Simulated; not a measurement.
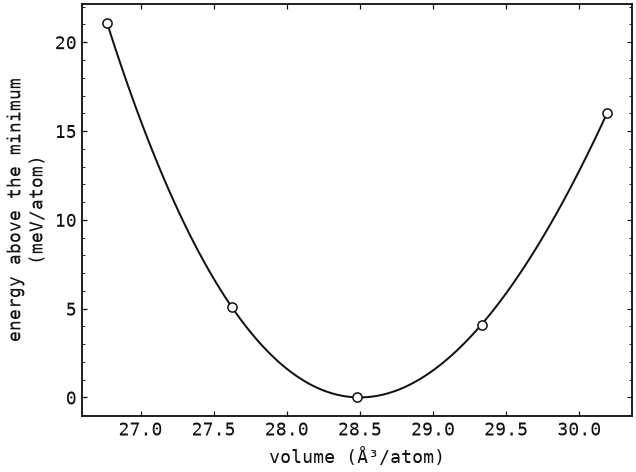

The picture above shows the energy above the minimum against volume.

Computed with an electronic-structure code: third-order Birch-Murnaghan fit to density functional energies at scaled volumes of the given relaxed cell, shape and atoms relaxed at each volume (as far as symmetry leaves them free); energies count from the fitted minimum; plane waves with PAW datasets, Γ-centred k mesh. Level: r2SCAN, no spin polarisation.

**For which of these solids was it computed?**
A. AlGaAs₂, R3m (No. 160)
B. InAs, P6_3mc (No. 186)
C. SrTiO₃, Pm-3m (No. 221)

B, InAs: energy above the minimum from 0.0 meV/atom to 21.1 meV/atom, V0 28.5 Å³/atom, B0 57.2 GPa. The others give: SrTiO₃, energy above the minimum from 0.0 meV/atom to 28.4 meV/atom, V0 11.93 Å³/atom, B0 189 GPa; AlGaAs₂, energy above the minimum from 0.0 meV/atom to 21.3 meV/atom, V0 22.83 Å³/atom, B0 74.1 GPa.

For InAs, limits of the calculation: a crossing between the sampled k points may be missed; the gap is small or closes, and spin-orbit coupling could change it; narrow smearing for a metal.

Time and hardware: 15 of the runs behind this (inputs of 4 to 5 atoms) took 1.4 s to 3.5 min of wall time each (median 89 s), on 1 to 2 threads of various AMD EPYC and Intel Xeon processors. The hosts were shared with other jobs. The program was a development build.
